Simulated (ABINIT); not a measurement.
System: La₃InN, space group Pm-3m (No. 221).

Input file:
```
# Datasets: one volume each
ndtset 7
getwfk -1
scalecart1 3*0.9795861087
scalecart2 3*0.9864848297
scalecart3 3*0.9932883884
scalecart4 3*1.0000000000
scalecart5 3*1.0066227096
scalecart6 3*1.0131594038
scalecart7 3*1.0196128224

# Pseudopotentials
pp_dirpath "./"
pseudos "La.GGA_PBE-JTH.xml, In.GGA_PBE-JTH.xml, N.GGA_PBE-JTH.xml"

# Structure
acell 3*1.0
rprim
     9.6895707040     0.0000000000     0.0000000000
     0.0000000000     9.6895707040     0.0000000000
     0.0000000000     0.0000000000     9.6895707040
ntypat 3
znucl 57 49 7
natom 5
typat 1 1 1 2 3
xred
     0.5000000000     0.0000000000     0.5000000000
     0.0000000000     0.5000000000     0.5000000000
     0.5000000000     0.5000000000     0.0000000000
     0.0000000000     0.0000000000     0.0000000000
     0.5000000000     0.5000000000     0.5000000000

# Plane-wave basis
ecut 707.496042 eV
pawecutdg 48.0

# k points
kptopt 1
ngkpt 5 5 5
nshiftk 1
shiftk 0.0 0.0 0.0

# Exchange and correlation
ixc 11

# Bands and occupations
nband 34
occopt 3
tsmear 0.05 eV

# SCF cycle
nstep 100
tolvrs 1.0e-9

# Output
iomode 3
prtwf 1
prtden 0
prteig 0
prtebands 0
```

Run as:
```bash
abinit run.abi > log 2>&1
```

Computed with ABINIT 10.8.3: plane-wave DFT, no spin polarisation; energies at scaled volumes of the given cell, shape and fractions fixed, counted from the fit's minimum, third-order Birch-Murnaghan fit. Level: PBE.

- k mesh: 5×5×5
- occupations: Fermi–Dirac
- smearing width: 0.05 eV
- potentials: JTH PAW PBE v2.0
- wave cutoff: 707.5 eV
- program settings: ecut fine grid 1306.15 eV

Describe the result: the energy and pressure against volume. The volume takes the values 25.34, 25.88, 26.42, 26.96, 27.50, 28.04, 28.58 Å³/atom.

A third-order Birch–Murnaghan fit gives V0 = 27.34 Å³/atom, B0 = 65.3 GPa and B′ = 3.6. The energy is 33.34 meV/atom at volume 25.34 Å³/atom and 10.69 meV/atom at 28.58 Å³/atom; the lowest computed point is at volume 27.50 Å³/atom (0.21 meV/atom), and no other minimum shows. The pressure falls from 5.53 GPa at volume 25.34 Å³/atom to −2.78 GPa at 28.58 Å³/atom, and changes sign near 27.29 Å³/atom.

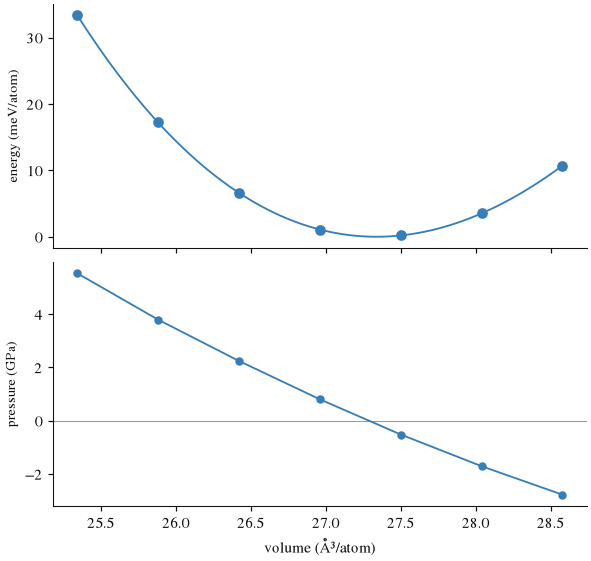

Note: pressures at fixed basis lie under the slope of the energies.

The PBE equation of state behind this (5 atoms in its input) took 12 min of wall time on one thread of Arm Neoverse V1. The host was shared with other jobs.
